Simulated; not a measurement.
## Electronic structure of BN in real space

```
B N
1.0
     0.00000    3.62600    0.00000
     3.62600    0.00000    0.00907
    -0.00907    0.00000   -3.62600
B N
4 4
Direct
  0.00000 0.50000 0.50000
  0.50000 0.00000 0.50000
  0.00000 0.00000 0.00000
  0.50000 0.50000 0.00000
  0.25000 0.75000 0.75000
  0.75000 0.25000 0.75000
  0.25000 0.25000 0.25000
  0.75000 0.75000 0.25000
```

Space group Imm2; a structure from a database of computed crystals, not necessarily the ambient phase; changed on purpose from its base cell (strain +0.0050 x Voigt [0, 0, 0, 0, 1, 0], atoms carried along); computed pressure about −5 GPa in this cell.

Theory: DFT r2SCAN, scalar-relativistic, plane waves, PAW.

Core electrons are frozen (PAW), and the valence fields are smoothed inside the atomic spheres.

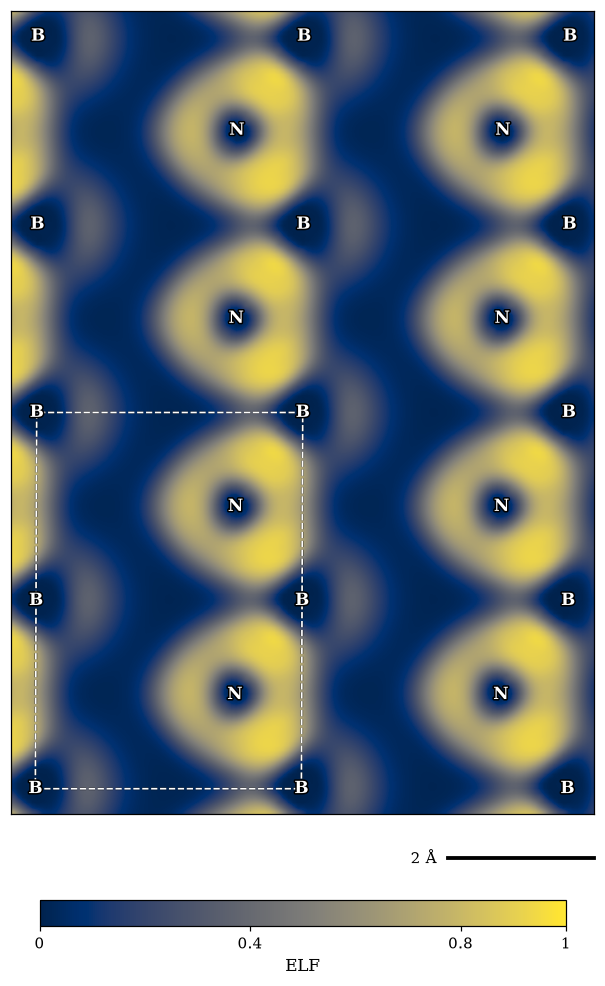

Figure 1. ELF on the (101) plane of the standardised cell.

Question: What does the map show?

Answer: Atoms in the plane: B and N. B–N (1.57 Å): the ELF peaks at about 0.95 between the atoms; a shared but strongly polarised pair.

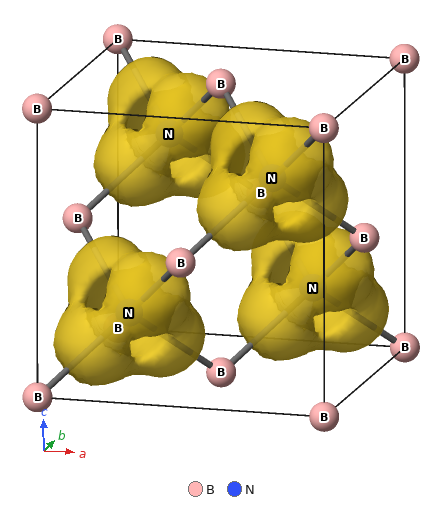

Figure 2. Isosurface of the ELF at 0.75 (yellow), seen slightly off an axis. Only the valence region is drawn (cores and ρ < 0.01 e/Å³ removed). Sticks mark near contacts.

Question: What do the ELF domains correspond to?

Answer: At this value the surface marks out four regions on N in which the atom's valence shell and bonds are merged, counted in one cell of 8 atoms. Any copies at cell faces, edges or corners count once.

Question: Metal or insulator at this level of theory?

Answer: It is gapped, with a Kohn–Sham gap of 5.0 eV at the computed k-points (the band edges may lie off the mesh, which would make the gap smaller).

Timing: the r2SCAN single point behind this (2 atoms in its input) took 33 s of wall time on one thread of AMD EPYC (Zen 3), with a peak memory of 0.38 GiB. The command was `dft run input.yaml --threads 1 --pin off --max-ram 2560MiB --backend cpu --events-out ev --progress --plain --runs-dir out`. The host was shared, so the time is rough. The program was a development build.
